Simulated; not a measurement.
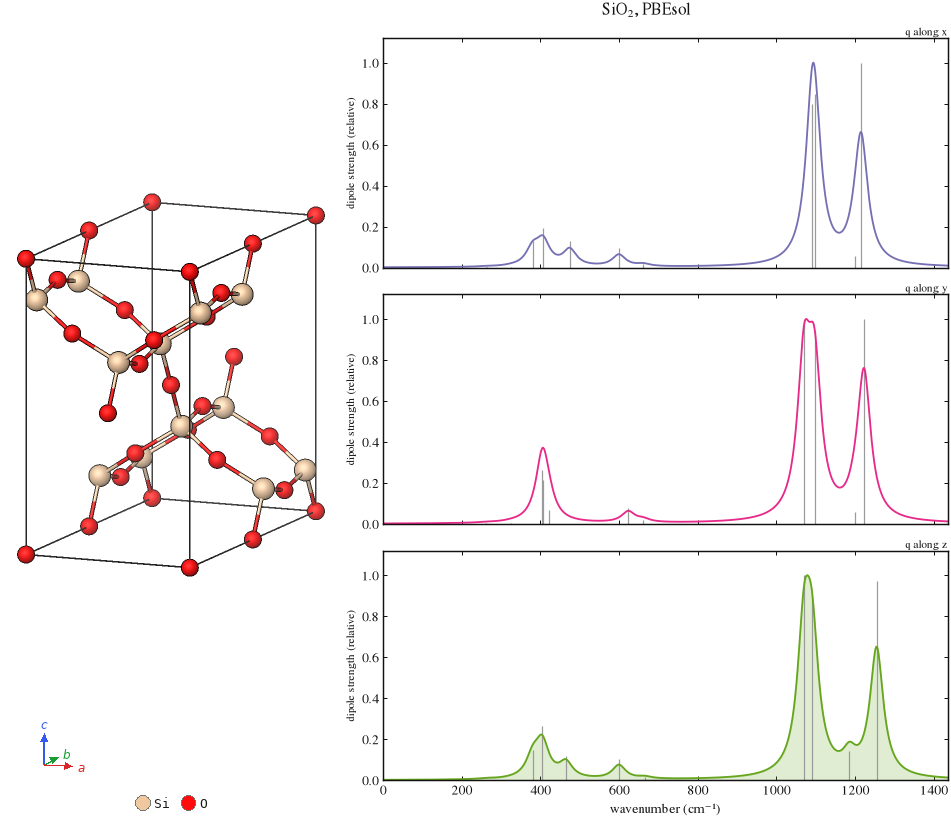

Caption: Polar optical modes, transverse and longitudinal, for each direction of approach to the zone centre for SiO₂, space group Imma (No. 74). Lines are broadened by Lorentzians of 41 cm⁻¹ full width; each panel is scaled to its strongest line. Modes with imaginary frequency are left out of the spectrum. The conventional cell is drawn beside the plot.

Imaginary modes appear, the softest at 62.2i cm⁻¹, so the structure is dynamically unstable. Along x the polar lines lie at 380.5, 407.0, 474.7, 599.7, 1090.4, 1096.8, 1200.2, 1215.1 cm⁻¹; along y the polar lines lie at 404.7, 407.0, 420.8, 623.3, 1070.2, 1096.8, 1200.2, 1222.6 cm⁻¹; along z the polar lines lie at 380.5, 404.7, 464.8, 599.7, 1070.2, 1090.4, 1185.4, 1254.6 cm⁻¹ (lines above 2 % of the strongest).

How it was computed, with an electronic-structure code: optical phonons of an insulator on the approach to the zone centre along x, y and z with the field of polar modes, imaginary frequencies are negative; plane waves with PAW datasets. Level: PBEsol, no spin polarisation.

- wave cutoff: 420 eV
- k mesh: 6×6×6
- occupations: fixed
- pressure: 0 GPa

The given structure:
```
CELL_PARAMETERS angstrom
-2.63191 4.78863 4.45926
2.63191 -4.78863 4.45926
2.63191 4.78863 -4.45926
ATOMIC_POSITIONS crystal
Si 0.92914 0.84466 0.08448
Si 0.73983 0.15534 0.58448
Si 0.07086 0.15534 0.91552
Si 0.26017 0.84466 0.41552
O 0.13099 0.88099 0.25000
O 0.86901 0.11901 0.75000
O 0.79176 0.50000 0.79176
O 0.20824 0.00000 0.70824
O 0.20824 0.50000 0.20824
O 0.79176 0.00000 0.29176
O 0.00000 0.00000 0.00000
O 0.50000 0.00000 0.50000
```

Timing: the PBEsol phonon run behind this took 11 min of wall time on 4 threads of Arm Neoverse V2, with a peak memory of 4.2 GiB. Command: `dft run input.yaml --threads 4 --pin off --max-ram 12288MiB --backend cpu --events-out ev --progress --plain --runs-dir out`. The host was shared with other jobs. The program was a development build.
